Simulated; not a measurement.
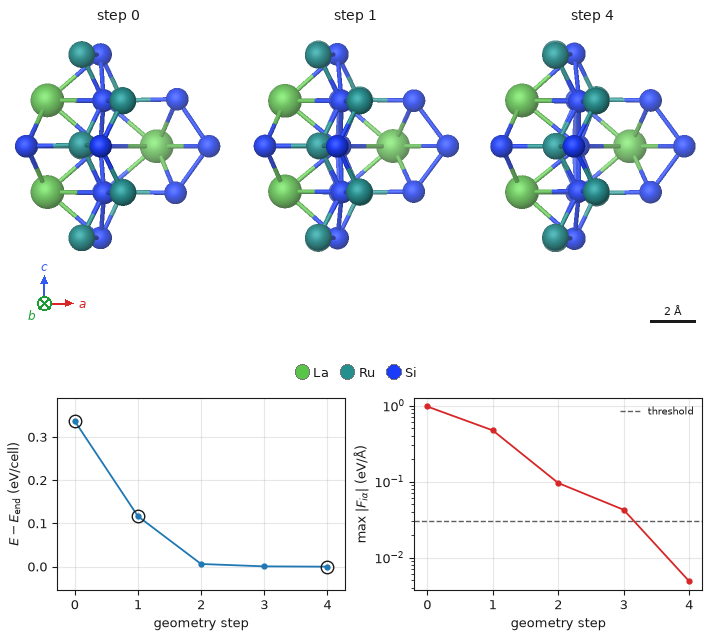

Frames of a relaxation of a defect cell of composition La7Si16Ru8, marked on the history of the run. A ball-and-stick model of the atoms within 5.0 Å of the atom that moves most (axes of the cell of the calculation (origin shifted)), seen along the b axis.

Atoms near the defect were shaken at random by about 0.03 Å in each direction, so part of the fall in energy undoes that.

These are results of DFT PBE, scalar-relativistic, plane waves, PAW, not measurements.

The input:
```yaml
crystal:
  lattice:
    - [-2.7164745318, 0.0, -8.216376316]
    - [-9.1122738902, 0.0, -0.020758054]
    - [-4.5561369451, 8.2361884361, -0.010379027]
  atoms:
    - { symbol: La, position: [0.7989189013, 0.3683693396, 0.375] }
    - { symbol: La, position: [0.7989189013, 0.1183693396, 0.875] }
    - { symbol: La, position: [0.7989189013, 0.8683693396, 0.375] }
    - { symbol: La, position: [0.2010810987, 0.6316306604, 0.625] }
    - { symbol: La, position: [0.2010810987, 0.3816306604, 0.125] }
    - { symbol: La, position: [0.2010810987, 0.1316306604, 0.625] }
    - { symbol: La, position: [0.2010810987, 0.8816306604, 0.125] }
    - { symbol: Ru, position: [0.6146138457, 0.5757313191, 0.6221612065] }
    - { symbol: Ru, position: [0.6139362359, 0.3243066932, 0.1218223814] }
    - { symbol: Ru, position: [0.6111936885, 0.0718231288, 0.625] }
    - { symbol: Ru, position: [0.6111936885, 0.8218231288, 0.125] }
    - { symbol: Ru, position: [0.3895649849, 0.677318883, 0.8827685992] }
    - { symbol: Ru, position: [0.3888063115, 0.4281768712, 0.375] }
    - { symbol: Ru, position: [0.3888063115, 0.1781768712, 0.875] }
    - { symbol: Ru, position: [0.3888063115, 0.9281768712, 0.375] }
    - { symbol: Si, position: [0.4920995023, 0.4011770137, 0.875] }
    - { symbol: Si, position: [0.4920995023, 0.1511770137, 0.375] }
    - { symbol: Si, position: [0.4903556552, 0.8997966385, 0.875422002] }
    - { symbol: Si, position: [0.4920995023, 0.6511770137, 0.375] }
    - { symbol: Si, position: [0.5115030233, 0.8471267063, 0.6199596223] }
    - { symbol: Si, position: [0.5082186983, 0.5945033292, 0.1234840802] }
    - { symbol: Si, position: [0.5079004977, 0.3488229863, 0.625] }
    - { symbol: Si, position: [0.5079004977, 0.0988229863, 0.125] }
    - { symbol: Si, position: [0.9111314508, 0.4668359803, 0.6203672036] }
    - { symbol: Si, position: [0.9097295752, 0.2155699133, 0.1220113375] }
    - { symbol: Si, position: [0.9020214362, 0.971298894, 0.6207714991] }
    - { symbol: Si, position: [0.9111723275, 0.7083961575, 0.1316726247] }
    - { symbol: Si, position: [0.0850186107, 0.7827527537, 0.8749154487] }
    - { symbol: Si, position: [0.0915907498, 0.5350074154, 0.375] }
    - { symbol: Si, position: [0.0891605745, 0.2801216742, 0.8752972603] }
    - { symbol: Si, position: [0.0915907498, 0.0350074154, 0.375] }
basis:
  ecutwfc: 420
  xc_grid: 2
kpoints:
  mp_grid: { grid: [3, 3, 3], shift: [0.0, 0.0, 0.0] }
hamiltonian:
  xc: pbe
scf:
  occupations: { method: gaussian, width: 0.05 }
output:
  forces: true
  stress: false
  eigenvalues: true
  write_density: true
  write_potential: true
  elf: true
  volumetric_format: npy
relax:
  adjacent_minimum: "off"
  f_tol: 0.03
  max_steps: 40
```

Launched with:
```bash
dft run input.yaml --threads 8 --pin off --max-ram 14336MiB --backend cpu --events-out ev --progress --plain --runs-dir out
```

> Describe the path.

Si18 moves most: 0.19 Å along [3 −1 0]. Largest moves by element: Si 0.19 Å, La 0.08 Å, Ru 0.07 Å. The cell stays as it was. Among the contacts that change: La2–Si18 3.801 → 3.651 Å, La6–Si18 3.151 → 3.274 Å, Si18–Si20 2.641 → 2.535 Å, Ru12–Si20 2.481 → 2.383 Å. Among the angles between lasting bonds that change: Si18–Ru11–Si27 114.0° → 107.4°, Si20–Ru12–Si21 120.0° → 115.2°, Si18–Ru14–Si30 112.9° → 117.4°. After 4 geometry steps the energy has fallen by 0.337 eV per cell of the calculation. The largest force component goes from 0.97 to 0.0049 eV/Å. From step 0 to 1: La5 moves most (0.16 Å), energy −0.220 eV per cell of the calculation. From step 1 to 4: La5 moves most (0.09 Å), energy −0.117 eV per cell of the calculation.

```
step  E − E(0), meV/atom  largest force component, eV/Å
   0                0.00                         0.9730
   1               -7.11                         0.4719
   2              -10.67                         0.0957
   3              -10.85                         0.0425
   4              -10.87                         0.0049
```

Cost: the PBE relaxation behind this (31 atoms in its input) needed 2.6 min on 8 threads of Intel Xeon Platinum 8259CL (Skylake/Cascade Lake), with a peak memory of 4.3 GiB. The host was shared, so the time is rough. The program was a development build.
